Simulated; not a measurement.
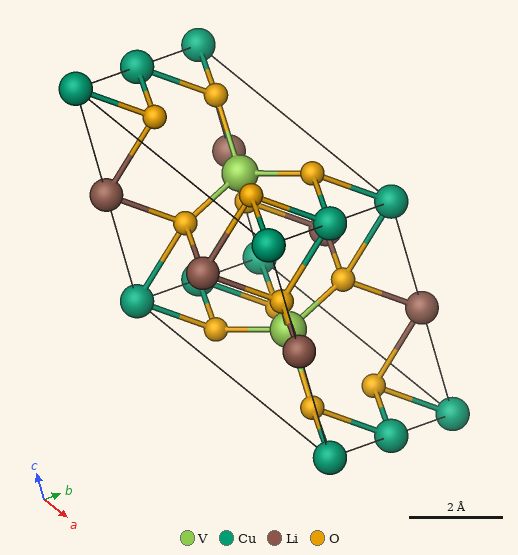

View slightly off an axis, drawn as a ball-and-stick model. The lines enclose the cell (the run's own, in a reduced setting); boundary atoms appear with their images.

```xyz
14
Lattice="5.5774 0.0000 0.0000 0.0000 5.7334 0.0000 -2.7887 -2.8667 4.3173" Properties=species:S:1:pos:R:3 pbc="T T T"
V     0.0000    1.4333    3.2380
V     2.7887    1.4333    1.0793
Cu    0.0000    0.0000    0.0000
Cu    0.0000    2.8667    0.0000
Li   -1.3944   -1.4333    2.1586
Li    1.3944    4.3000    2.1586
O     0.0000    0.0000    2.1586
O     0.0000    2.8667    2.1586
O     2.7887    2.8667    2.1586
O     2.7887    0.0000    2.1586
O     1.3944    1.4333    0.0000
O     4.1831    1.4333    0.0000
O     1.3944    4.3000    0.0000
O     4.1831    4.3000    0.0000
```

Level of theory and settings: DFT, PAW plane waves, PBE, a plane-wave cutoff of 420 eV, k-points about 0.31 Å⁻¹ apart, Fermi-Dirac smearing of 0.1 eV, collinear spins.

**Predict the magnetic state of this cell.**

In the lowest state found: ferromagnetic (within this cell). Site moments: 2 Cu +0.6 μB. The net spin moment of the whole cell is 2.0 μB, including what lies between the atoms and on sites without an arrow.

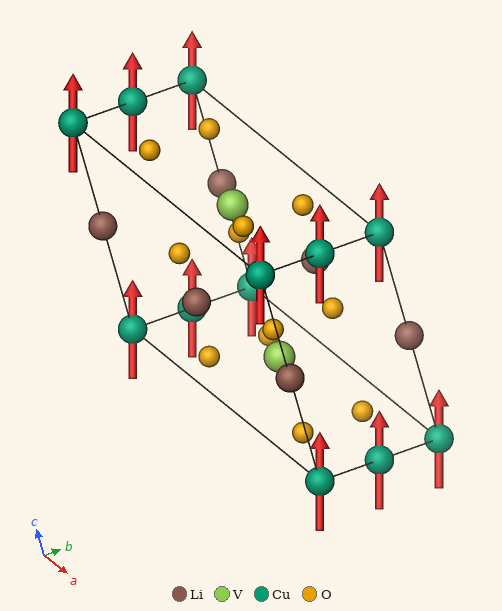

Arrows are the site magnetic moments above 0.25 μB (those induced on non-metal atoms are left out); longer means larger, and red and blue are up and down (without spin-orbit coupling the axis itself is arbitrary).

The picture shows a structure as deposited in the Crystallography Open Database, scaled to 96.1 % of the listed volume; the geometry isn't optimised. An electronic-structure calculation with the program was run on it.

At this level of theory the cell isn't at rest (force components up to 2.5 eV/Å), so its distances can differ from those at equilibrium, the more so the softer the solid, and its magnetic state may change on relaxation.

Run time: the run behind this (14 atoms in its input) needed 2.1 min of wall time on 2 threads (processor not recorded). The program was a development build.
